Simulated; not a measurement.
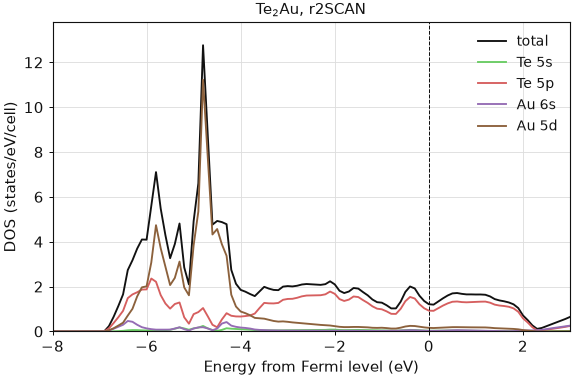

Density of states of Te2Au, space group C2/m, 3 atoms in the cell, Te2Au type. Computed with an electronic-structure code: DFT r2SCAN, scalar-relativistic, plane waves, PAW, no spin polarisation, 10×10×8 k mesh, 500 eV cutoff. Energies are counted from the Fermi level. The partial curves are projected on Löwdin-orthogonalised atomic shells.

It is a metal. The density of states at the Fermi level is about 1.3 per eV and cell (mean within 0.25 eV), or 0.45 per atom. By projected weight, the states within 0.3 eV of the Fermi level are Te 5p (80 %) and Au 5d (15 %). Over the range shown, the centre of the Au 5d weight lies 4.5 eV below the Fermi level, and the shell is essentially full. The tallest peak in the window is at −4.8 eV; by projected weight it is Au 5d (85 %).

Spin-orbit coupling is left out, which matters for Au.

Time and hardware: a run of the r2SCAN single point behind this (3 atoms in its input) took 2.1 min on 4 threads of Arm Neoverse N1, with a peak memory of 1.8 GiB. The host was shared, and the program was a development build.
